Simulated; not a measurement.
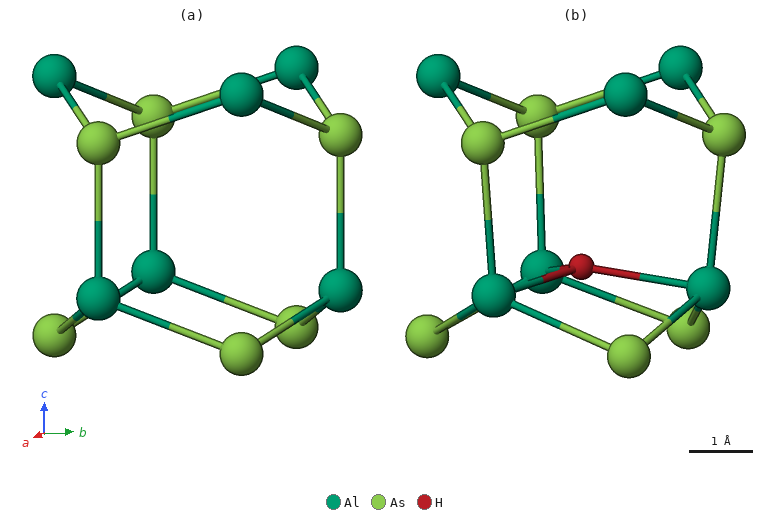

Left: perfect AlAs. Right: the same region with one point defect, after relaxing the atoms in a supercell of 12 sites. The picture is a ball-and-stick view of the atoms within 3.8 Å of one point, seen slightly off an axis.

The calculation used DFT PBE, scalar-relativistic, plane waves, PAW. Settings: plane-wave cutoff 420 eV; k-point mesh 2 × 3 × 3; occupations gaussian; smearing width 0.01 eV; mesh shifted by (0.5, 0, 0); collinear spin. The cell is small and the k-mesh coarse, so the numbers are rough. The axes drawn are those of the host's conventional cell.

**What kind of defect was made?**

An extra hydrogen atom is put between the host's atoms (an interstitial).

The charge state of the cell is 0.

**How does the lattice respond?**

The H atom starts with 3 Al at 2.62 Å, 6 As at 2.67 to 3.08 Å around its place and ends with 3 Al at 2.09 Å. Of the host's atoms, an aluminium atom moves furthest from its site, by 0.27 Å. The H atom itself moves 0.86 Å from where it was put. The cell's net moment is 1.00 μB. Relaxing the atoms from the host's sites lowers the energy by 0.30 eV. At a tolerance of 0.02 Å the relaxed supercell has space group P31m.

Wall time of the runs, where recorded: PBE single point (12 atoms), 2.7 s on 4 threads of Arm Neoverse N1; PBE relaxation (13 atoms), 86 s on 4 threads of Intel Xeon at 2.5 GHz (Skylake/Cascade Lake). The times give a sense of scale, and aren't a controlled comparison. The machines were shared, so the times are rough. The program was a development build.
